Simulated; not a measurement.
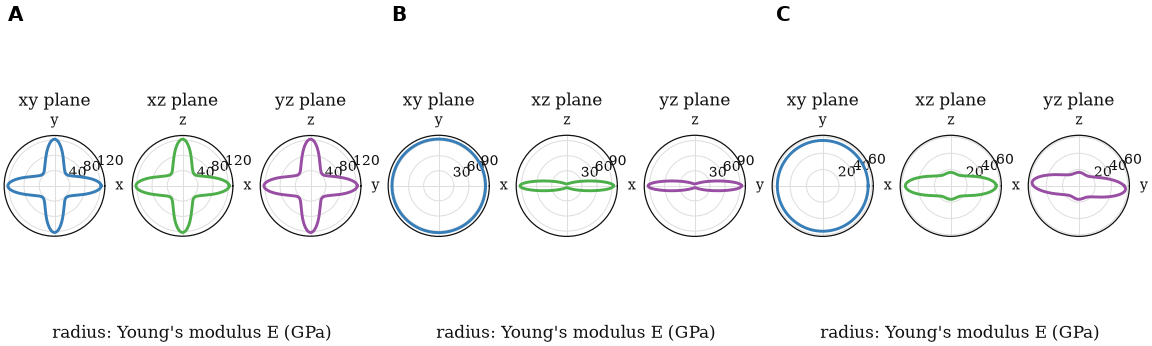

Each panel shows the Young's modulus as a function of direction in the xy, xz and yz planes for one of these solids: InSe, R3m (No. 160), 29.2 Å³/atom; SnSeS, P3m1 (No. 156), 26.0 Å³/atom; SnTe, Fm-3m (No. 225), 31.3 Å³/atom.

Computed with an electronic-structure code: plane-wave DFT, no spin polarisation; elastic constants in Voigt order on the axes of the given cell. Level: PBEsol.

Match the panels to the solids.

A is SnTe (E along x, y, z: 122, 122, 122 GPa); B is SnSeS (E along x, y, z: 93, 93, 3.48 GPa); C is InSe (E along x, y, z: 55.7, 55.7, 16.5 GPa).

Run times: 3 timed runs behind this (PBEsol elastic-constant) took 6.4 s to 15 min of wall time each, on 2 threads of AMD EPYC 7R43 (Zen 3) or Arm Neoverse V1. Shared hosts; development build.
